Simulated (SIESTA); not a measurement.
## Energy of HoBi along an even scaling of the cell

System: HoBi (Pm-3m, 2 atoms in the cell).
Method: Kohn-Sham DFT of a periodic cell, PBE, PseudoDojo 0.4 standard with PseudoDojo 3+ lanthanides (4f in the core), converted to PSML, spin-polarised (SIESTA 5.4.2).

The 7 runs differ only in the geometry, by an even scaling of the cell at fixed fractional positions. The structure derives from a Materials Project entry.

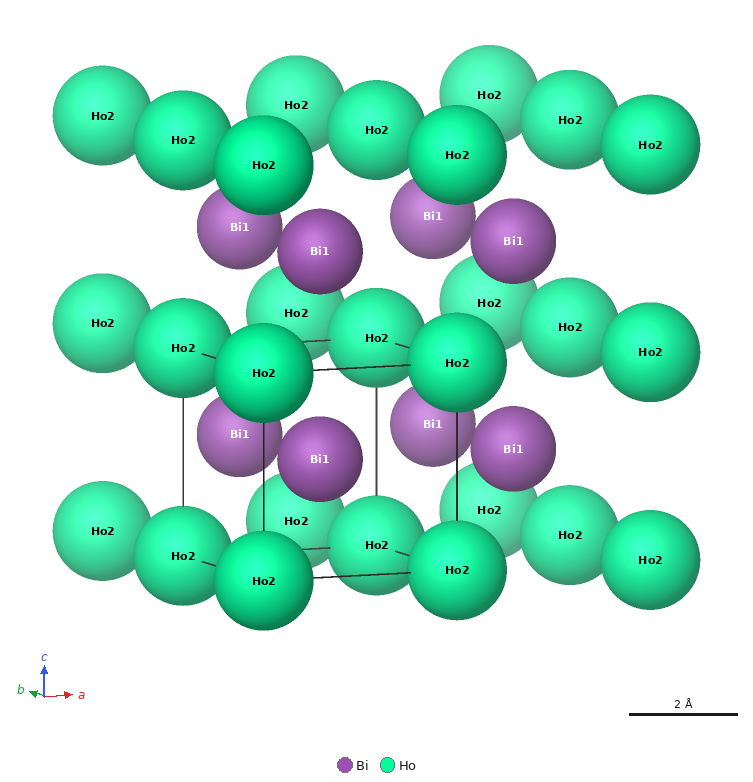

Figure 1. The structure of run 4 (spheres-only view of the cell of the calculation, repeated 2 × 2 × 2, seen slightly off an axis; atoms are numbered from 1 in the order of the input).

## The input of run 4
```
SystemName                      HoBi
SystemLabel                     HoBi
NumberOfSpecies                 2
NumberOfAtoms                   2
%block ChemicalSpeciesLabel
  1  83 Bi
  2  67 Ho
%endblock ChemicalSpeciesLabel
%include structure.fdf

%block kgrid.MonkhorstPack
    7   0   0  0.0
    0   7   0  0.0
    0   0   7  0.0
%endblock kgrid.MonkhorstPack
XC.Functional                   GGA
XC.Authors                      PBE
PAO.BasisSize                   DZP
PAO.EnergyShift                 0.002 Ry
Mesh.Cutoff                     800 Ry
Spin                            polarized
%block DM.InitSpin
    1   0.000
    2   4.000
%endblock DM.InitSpin
OccupationFunction              FD
ElectronicTemperature           0.05 eV
MaxSCFIterations                200
SCF.MustConverge                false
SCF.Mixer.Method                Pulay
SCF.Mixer.Weight                0.1
SCF.Mixer.History               10
SCF.DM.Tolerance                5.0e-05
SCF.H.Tolerance                 1.0e-03 eV
WriteForces                     true
Charge.Mulliken                 end
%block SyntheticAtoms
  2
  6 6 5 5
  2.0 0.0 1.0 0.0
%endblock SyntheticAtoms
```

## File structure.fdf of run 4
```
LatticeConstant                 1.0 Ang
%block LatticeVectors
     3.8830220000     0.0000000000     0.0000000000
     0.0000000000     3.8830220000     0.0000000000
     0.0000000000     0.0000000000     3.8830220000
%endblock LatticeVectors
AtomicCoordinatesFormat         Fractional
%block AtomicCoordinatesAndAtomicSpecies
     0.5000000000     0.5000000000     0.5000000000  1  Bi
     0.0000000000     0.0000000000     0.0000000000  2  Ho
%endblock AtomicCoordinatesAndAtomicSpecies
```

Command:
```bash
siesta HoBi.fdf > HoBi.out 2>&1
```

Run 3 differs from it as follows:
```diff
-     3.8830220000     0.0000000000     0.0000000000
-     0.0000000000     3.8830220000     0.0000000000
-     0.0000000000     0.0000000000     3.8830220000
+     3.8569606644     0.0000000000     0.0000000000
+     0.0000000000     3.8569606644     0.0000000000
+     0.0000000000     0.0000000000     3.8569606644
```

## Results, with one run withheld

```tsv
run	volume per atom (Å³)	free energy per atom, from the lowest run given (meV)	pressure (GPa)
1	27.517	21.94	4.21
2	28.103	9.44	2.67
3	28.688	?	?
4	29.274	0.00	0.02
5	29.859	2.06	−1.11
6	30.445	8.05	−2.14
7	31.030	17.60	−3.06
```

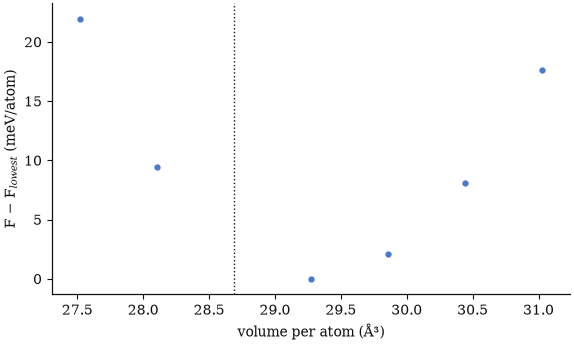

Figure 2. Free energy per atom of the runs given; the dotted line marks run 3.

Estimate the energy of run 3 from the others.

A cubic polynomial in V^(−2/3) (the Birch–Murnaghan form), fitted to the 6 runs given, misses them by under 0.01 meV per atom. With x = V^(−2/3) − 0.10515 Å⁻², it reads F = 0.01604 − 251.63 x + 1.1048e+06 x² + 5.1529e+05 x³ (meV per atom). At run 3 it gives 2.31 meV per atom, and the run itself gives 2.29. The slope of the fit gives a pressure −dF/dV of 1.27 GPa there, and the run prints 1.27 GPa. The fit has its minimum at 29.281 Å³ per atom, where V d²F/dV² gives 59.6 GPa: the bulk modulus at this level, since symmetry fixes the shape and the positions.

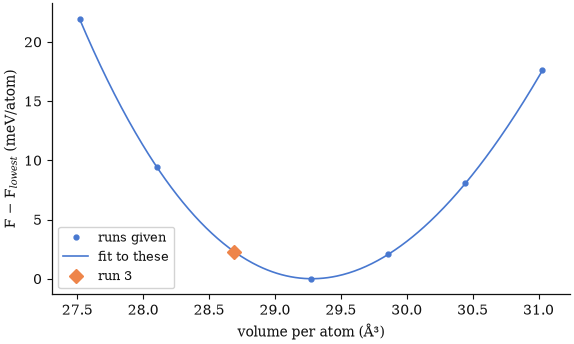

Figure 3. The fit and the withheld run.

## Some lines of the output (run 3)
```
[...]
outcell: Cell volume (Ang**3)        :     57.3767
stepf: Fermi-Dirac step function
siesta: Etot    =     -3433.743357
siesta: FreeEng =     -3433.753296
        iscf     Eharris(eV)        E_KS(eV)     FreeEng(eV)     dDmax    Ef(eV) dHmax(eV)
siesta: E_KS(eV) =            -3434.7157
siesta: E_KS - E_eggbox =     -3434.7157
siesta: Etot    =     -3434.715692
siesta: FreeEng =     -3434.731535
siesta:         Fermi =      -4.017348
siesta: Cell volume =         57.376708 Ang**3
    Orbital volume contribution        =           3.538693 eV
```

Notes: Points of doubt noted for this run: mulliken charges of long orbitals; trivalent lanthanide file without f moment. Spin–orbit coupling is left out, which matters for Bi. With a small basis of atomic orbitals these values can differ much from converged plane-wave results.

Cost: 7 timed runs behind this (PBE single point; inputs of 2 atoms) needed 3.2 to 5.2 min of wall time each (median 4.3 min), on one thread of Intel Xeon Platinum 8488C (Sapphire Rapids). The hosts were shared with other jobs, which can slow a run.
